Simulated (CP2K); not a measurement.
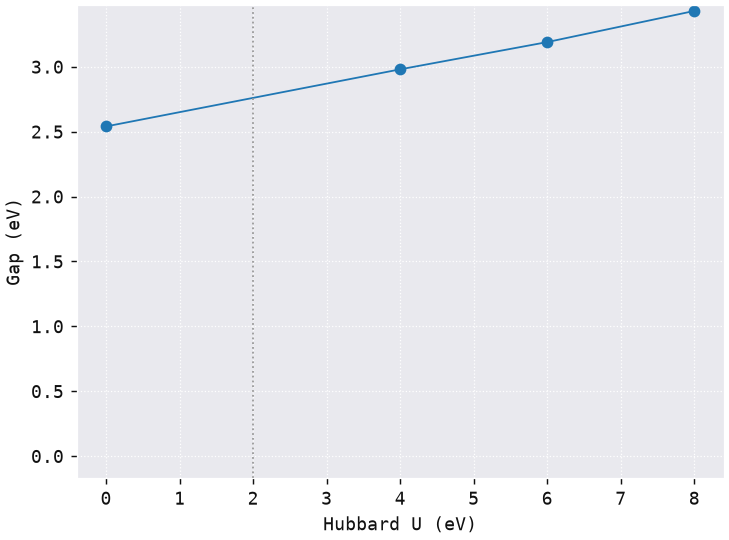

Band gap on the k mesh against U. One run is left out (dotted line).

System: TiO₂, space group Pbcn (No. 60), 12 atoms in the cell; a = 4.55 Å, b = 5.52 Å, c = 4.91 Å, α = 90.00°, β = 90.00°, γ = 90.00°. A Hubbard U on Ti d is varied. CP2K 2026.2; PBEsol, GTH_POTENTIALS Ti GTH-PBE-q12, O GTH-PBE-q6; DZVP-MOLOPT-SR-GTH basis, no spin polarisation, no spin-orbit coupling, 5×4×4 k mesh, Fermi-Dirac smearing of 0.05 eV.

| U (eV) | gap (eV) |
| --- | --- |
| 0 | 2.54 |
| 4 | 2.98 |
| 6 | 3.19 |
| 8 | 3.43 |

Estimate the gap at U = 2 eV.

Answer. A straight line through the gapped points gives 2.76 eV; the run gives 2.78 eV.

The gap goes from 2.54 eV at U = 0 eV to 3.43 eV at U = 8 eV. It grows by about 0.11 eV for each eV of U.

The potentials were made for another functional. An odd mesh through Γ misses points on the zone boundary, where band edges often lie. The basis of atomic orbitals isn't converged, which shifts gaps and empty levels. The usual form of TiO2 is rutile or anatase. LDA, GGA and most meta-GGA functionals understate gaps. The size of a U depends on the program's projectors, so values don't carry over to other programs.

Wall time of the runs with 12 atoms in the input: PBEsol single point, 83 s; PBEsol+U single point (4 runs), 86 to 91 s each. They ran on one thread of Arm Neoverse V2. Launch command: `OMP_NUM_THREADS=1 cp2k.psmp -i tio2_scf.inp -o tio2_scf.out`. Each time covers all that its run computed. The hosts were shared, so the times are rough.
